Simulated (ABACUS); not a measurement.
## TmP: single-point calculation (part 1 of 2)

TmP (Fm-3m, 2 atoms in the cell), computed with Kohn-Sham DFT of a periodic cell, PBE, PseudoDojo NC SR 0.4.1 PBE standard, lanthanides 3+ (f in core), spin-polarised (ABACUS 3.10.1).

The structure derives from a Materials Project entry.

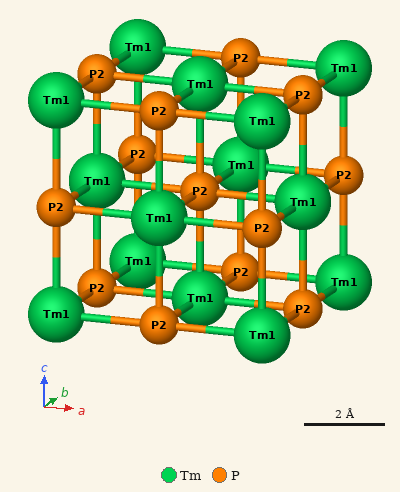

Fig. 1: The input geometry (ball-and-stick view of the cell 4 times as large as that of the calculation, set on its symmetry axes, seen slightly off an axis; atoms are numbered from 1 in the order of the input). Near neighbours in the crystal (not all of them lie inside the picture): Tm has 6 P at 2.79 Å; P has 6 Tm at 2.79 Å.

## Input
```
INPUT_PARAMETERS
suffix              TmP
calculation         scf
basis_type          pw
pseudo_dir          ./
symmetry            1
dft_functional      pbe
ecutwfc             50
pseudo_rcut         10
nspin               2
nbands              12
ks_solver           dav
smearing_method     fd
smearing_sigma      0.00367493
scf_thr             1e-08
scf_nmax            100
mixing_type         broyden
mixing_beta         0.4
cal_force           1
cal_stress          1
kpar                4
```

## File STRU
```
ATOMIC_SPECIES
Tm 168.9342 Tm.upf
P 30.9738 P.upf

LATTICE_CONSTANT
1.8897261246

LATTICE_VECTORS
0.0000000000 2.7878352202 2.7878352202
2.7878352202 0.0000000000 2.7878352202
2.7878352202 2.7878352202 0.0000000000

ATOMIC_POSITIONS
Direct

Tm
0.0
1
0.0000000000 0.0000000000 0.0000000000 1 1 1 mag 0

P
0.0
1
0.5000000000 0.5000000000 0.5000000000 1 1 1 mag 0
```

## File KPT
```
K_POINTS
0
Gamma
8 8 8 0 0 0
```

Hardware: 4 threads of AMD EPYC (Zen 3), 192 GiB of memory available, shared host.

Run as:
```bash
OMP_NUM_THREADS=1 mpirun -np 4 abacus > log
```

## What the program printed
```
ABACUS v3.10.1

               Atomic-orbital Based Ab-initio Computation at UStc

 ------------------------------------------------------------------------------------

 READING GENERAL INFORMATION
                           global_out_dir = OUT.TmP/
                           global_in_card = INPUT
                               pseudo_dir = ./
                              orbital_dir =
                                    DSIZE = 4
                                    GSIZE = 1

 READING UNITCELL INFORMATION
                                    ntype = 2
                  lattice constant (Bohr) = 1.88973
              lattice constant (Angstrom) = 1

 READING ATOM TYPE 1
                               atom label = Tm
                      L=0, number of zeta = 1
                      L=1, number of zeta = 1
                      L=2, number of zeta = 1
             number of atom for this type = 1
               magnetization of element 1 = 0

 READING ATOM TYPE 2
                               atom label = P
                      L=0, number of zeta = 1
                      L=1, number of zeta = 1
                      L=2, number of zeta = 1
             number of atom for this type = 1
               magnetization of element 2 = 0
          Autoset magnetism for this atom = 1
          Autoset magnetism for this atom = 1

                        TOTAL ATOM NUMBER = 2
DIRECT COORDINATES
    atom                   x                   y                   z     mag                  vx                  vy                  vz
taud_Tm1            0.0000000000        0.0000000000        0.0000000000  1.0000        0.0000000000        0.0000000000        0.0000000000
taud_P1            0.5000000000        0.5000000000        0.5000000000  1.0000        0.0000000000        0.0000000000        0.0000000000

                          Volume (Bohr^3) = 292.434
                             Volume (A^3) = 43.3342

 Lattice vectors: (Cartesian coordinate: in unit of a_0)
                   +0            +2.78784            +2.78784
             +2.78784                  +0            +2.78784
             +2.78784            +2.78784                  +0
 Reciprocal vectors: (Cartesian coordinate: in unit of 2 pi/a_0)
            -0.179351           +0.179351           +0.179351
            +0.179351           -0.179351           +0.179351
            +0.179351           +0.179351           -0.179351
 The esolver type has been set to : ksdft_pw

                PAO radial cut off (Bohr) = 10

 Read in pseudopotential file is Tm.upf
                     pseudopotential type = NC
          exchange-correlation functional = PBE
                 nonlocal core correction = 1
                        valence electrons = 11
                                     lmax = 3
                           number of zeta = 4
                     number of projectors = 7
                           L of projector = 0
                           L of projector = 0
                           L of projector = 1
                           L of projector = 1
                           L of projector = 2
                           L of projector = 2
                           L of projector = 3
                PAO radial cut off (Bohr) = 10

 Read in pseudopotential file is P.upf
                     pseudopotential type = NC
          exchange-correlation functional = PBE
                 nonlocal core correction = 1
                        valence electrons = 5
                                     lmax = 2
                           number of zeta = 2
                     number of projectors = 6
                           L of projector = 0
                           L of projector = 0
                           L of projector = 1
                           L of projector = 1
                           L of projector = 2
                           L of projector = 2
     initial pseudo atomic orbital number = 14
 The readin total magnetization is 2

 SETUP THE ELECTRONS NUMBER
            electron number of element Tm = 11
      total electron number of element Tm = 11
             electron number of element P = 5
       total electron number of element P = 5
            AUTOSET number of electrons:  = 16
                           occupied bands = 8
                                   NBANDS = 12
                                   NLOCAL = 18

 SETUP THE PLANE WAVE BASIS
 energy cutoff for charge/potential (unit:Ry) = 200
            fft grid for charge/potential = [ 36, 36, 36 ]
                        fft grid division = [ 1, 1, 1 ]
        big fft grid for charge/potential = [ 36, 36, 36 ]
                                     nbxx = 46656
                                     nrxx = 46656

 SETUP PLANE WAVES FOR CHARGE/POTENTIAL
                    number of plane waves = 13851
                         number of sticks = 757

 PARALLEL PW FOR CHARGE/POTENTIAL
     PROC   COLUMNS(POT)             PW
        1            757          13851
 --------------- sum -------------------
        1            757          13851
                            number of |g| = 189
                                  max |g| = 18.0133
                                  min |g| = 0

----------- Double Check Mixing Parameters Begin ------------
mixing_type: broyden
mixing_beta: 0.4
mixing_gg0: 1
mixing_gg0_min: 0.1
mixing_beta_mag: 1.6
mixing_gg0_mag: 0
mixing_ndim: 8
----------- Double Check Mixing Parameters End ------------

 LATTICE VECTORS: (CARTESIAN COORDINATE: IN UNIT OF A0)
                   +0            +2.78784            +2.78784
             +2.78784                  +0            +2.78784
             +2.78784            +2.78784                  +0
                       right hand lattice = 1
                                   NORM_A = 3.94259
                                   NORM_B = 3.94259
                                   NORM_C = 3.94259
                           ALPHA (DEGREE) = 60
                           BETA  (DEGREE) = 60
                           GAMMA (DEGREE) = 60

 The lattice vectors have been changed (STRU_SIMPLE.cif)

(for optimal symmetric configuration:)
                             BRAVAIS TYPE = 3
                     BRAVAIS LATTICE NAME = 03. Cubic F (face-centered)
                                    ibrav = 3
                                    IBRAV = 3
                                  BRAVAIS = FACE CENTERED CUBIC
                       LATTICE CONSTANT A = 5.57567
Original cell was already a primitive cell.
                        ROTATION MATRICES = 48
              PURE POINT GROUP OPERATIONS = 48
                   SPACE GROUP OPERATIONS = 48
                              POINT GROUP = O_h
               POINT GROUP IN SPACE GROUP = O_h

 SETUP K-POINTS
                                    nspin = 2
                   Input type of k points = Monkhorst-Pack(Gamma)
                                   nkstot = 512
                       right hand lattice = 1
(for reciprocal lattice: )
                             BRAVAIS TYPE = 2
                     BRAVAIS LATTICE NAME = 02. Cubic I (body-centered)
                                    ibrav = 2
                       right hand lattice = 1
(for k-lattice: )
                             BRAVAIS TYPE = 2
                     BRAVAIS LATTICE NAME = 02. Cubic I (body-centered)
                                    ibrav = 2
                       right hand lattice = 1
                        ROTATION MATRICES = 48
                               nkstot_ibz = 29
K-POINTS REDUCTION ACCORDING TO SYMMETRY
     IBZ    DIRECT_X    DIRECT_Y    DIRECT_Z  WEIGHT  ibz2bz
       1  0.00000000  0.00000000  0.00000000  0.0020       0
       2  0.12500000  0.12500000  0.12500000  0.0156       1
       3  0.25000000  0.25000000  0.25000000  0.0156       2
       4  0.37500000  0.37500000  0.37500000  0.0156       3
       5  0.50000000  0.50000000  0.50000000  0.0078       4
       6  0.12500000  0.12500000  0.00000000  0.0117       9
       7  0.25000000  0.25000000  0.12500000  0.0469      10
       8  0.37500000  0.37500000  0.25000000  0.0469      11
       9  0.50000000  0.50000000  0.37500000  0.0469      12
      10  0.50000000  0.37500000  0.37500000  0.0469      13
      11  0.37500000  0.25000000  0.25000000  0.0469      14
      12  0.12500000  0.12500000  0.25000000  0.0234      15
      13  0.25000000  0.25000000  0.00000000  0.0117      18
      14  0.37500000  0.37500000  0.12500000  0.0469      19
      15  0.50000000  0.50000000  0.25000000  0.0469      20
      16 -0.37500000  0.37500000  0.37500000  0.0469      21
      17  0.50000000  0.25000000  0.25000000  0.0234      22
      18  0.37500000  0.37500000  0.00000000  0.0117      27
      19  0.50000000  0.50000000  0.12500000  0.0469      28
      20 -0.25000000  0.37500000  0.37500000  0.0234      29
      21  0.50000000  0.50000000  0.00000000  0.0059      36
      22  0.37500000  0.25000000  0.12500000  0.0469      83
      23  0.50000000  0.37500000  0.25000000  0.0938      84
      24  0.50000000  0.37500000 -0.37500000  0.0469      85
      25  0.50000000  0.37500000  0.12500000  0.0469      92
      26  0.50000000  0.37500000 -0.25000000  0.0938      93
      27 -0.37500000  0.37500000  0.25000000  0.0469      94
      28 -0.12500000  0.50000000  0.37500000  0.0234     101
      29  0.50000000  0.25000000 -0.25000000  0.0117     166

                               nkstot now = 29
[... K-POINTS DIRECT COORDINATES: 29 rows ...]

           k-point number in this process = 8
       minimum distributed K point number = 7
[... stars of the k points ...]
                             nks(nspin=2) = 16
                          nkstot(nspin=2) = 58

[... K-POINTS CARTESIAN COORDINATES: 16 rows ...]

[... K-POINTS DIRECT COORDINATES: 16 rows ...]

 SETUP PLANE WAVES FOR WAVE FUNCTIONS
     energy cutoff for wavefunc (unit:Ry) = 50
              fft grid for wave functions = [ 36, 36, 36 ]
                    number of plane waves = 2109
                         number of sticks = 211

 PARALLEL PW FOR WAVE FUNCTIONS
     PROC   COLUMNS(POT)             PW
        1            211           2109
 --------------- sum -------------------
        1            211           2109

 SETUP NONLOCAL PSEUDOPOTENTIALS IN PLANE WAVE BASIS
 Tm non-local projectors:
 projector 1 L=0
 projector 2 L=0
 projector 3 L=1
 projector 4 L=1
 projector 5 L=2
 projector 6 L=2
 projector 7 L=3
 P non-local projectors:
 projector 1 L=0
 projector 2 L=0
 projector 3 L=1
 projector 4 L=1
 projector 5 L=2
 projector 6 L=2
      TOTAL NUMBER OF NONLOCAL PROJECTORS = 43

 Init Non-Local PseudoPotential table :
 Init Non-Local-Pseudopotential done.

                                     npwx = 1807

 Make real space PAO into reciprocal space.
       max mesh points in Pseudopotential = 1001
     dq(describe PAO in reciprocal space) = 0.01
                                    max q = 853

 number of pseudo atomic orbitals for Tm is 4
WARNING: norm of atomic wavefunction # 3 of atomic type Tm is 0.999076, renormalized
WARNING: norm of atomic wavefunction # 4 of atomic type Tm is 0.999486, renormalized

 number of pseudo atomic orbitals for P is 2
WARNING: norm of atomic wavefunction # 2 of atomic type P is 0.999977, renormalized

 -------------------------------------------
 SELF-CONSISTENT
 -------------------------------------------
                                 init_chg = atomic

 PW ALGORITHM --------------- ION=   1  ELEC=   1--------------------------------
 Notice: Threshold on eigenvalues was too large.
 hsover_error=0.16 > DRHO=0.113982
 Origin diag ethr = 0.01
 New diag ethr = 0.000712388
          total magnetism (Bohr mag/cell) = 0.0273446
       absolute magnetism (Bohr mag/cell) = 0.128602
                        nelec for spin up = 8.01367
                      nelec for spin down = 7.98633

 Density error is 0.116087955623
                          Error Threshold = 0.000712387653306
----------------------------------------------------------
     Energy           Rydberg                 eV
----------------------------------------------------------
 E_KohnSham     -105.7874132808      -1439.3115972996
 E_Harris       -106.4217527098      -1447.9422279997
 E_Fermi        0.7120035989         9.6873059417
----------------------------------------------------------

 PW ALGORITHM --------------- ION=   1  ELEC=   2--------------------------------
          total magnetism (Bohr mag/cell) = -0.0240325599922
       absolute magnetism (Bohr mag/cell) = 0.0284758686803
                        nelec for spin up = 7.98798372
                      nelec for spin down = 8.01201628

 Density error is 0.0149262786215
                          Error Threshold = 0.000725549722642
----------------------------------------------------------
     Energy           Rydberg                 eV
```

Cost: the PBE single point behind this (2 atoms in its input) took 8.5 s (wall time) on 4 MPI ranks of AMD EPYC 7R43 (Zen 3). The machine was shared with other jobs, which can slow a run.
